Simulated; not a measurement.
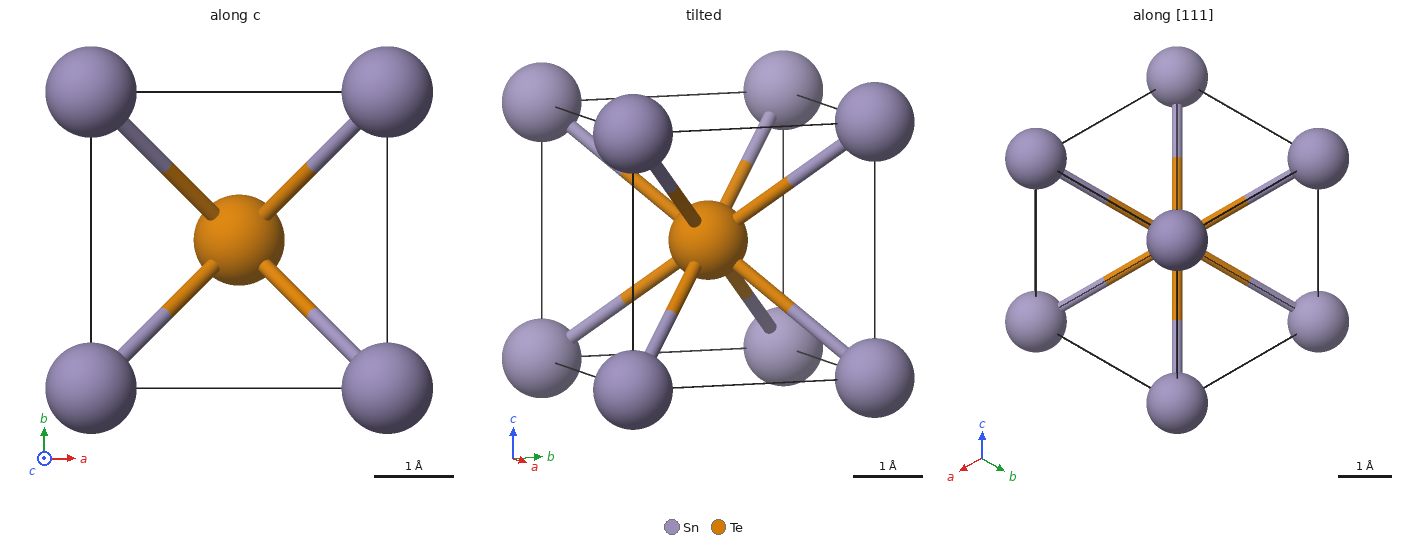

An orthographic ball-and-stick view of the structure, along the c axis, slightly off an axis and along [111]. The edges of the conventional unit cell are marked.

Contacts drawn as bonds: Sn–Te up to 3.60 Å (cut-off distances).

### Work out the formula from the picture.

SnTe. The cell holds 1 Sn, 1 Te, counting shared atoms by their share.

### Which of the Bravais lattices applies?

Primitive cubic.

### Name the space group.

Pm-3m (No. 221), with Sn on 1a and Te on 1b.

### Give the prototype.

Caesium chloride (CsCl, B2) type.

### What is Te bonded to?

Each Te has eight Sn in a cubic arrangement at about 3.3 Å.

### How do the bonded atoms link up through the crystal?

The bonds build a three-dimensional framework.

Origin of the cell: a structure listed in the Materials Project. The cell was then strained or its atoms displaced on purpose. An electronic-structure calculation with the program was run on it.

The PBEsol single point behind this (2 atoms in its input) needed 14 s of wall time on one thread (processor not recorded). Command: `dft run input.yaml --threads 1 --pin off --max-ram 1331MiB --backend cpu --events-out ev --progress --plain --runs-dir out`. The program was a development build.
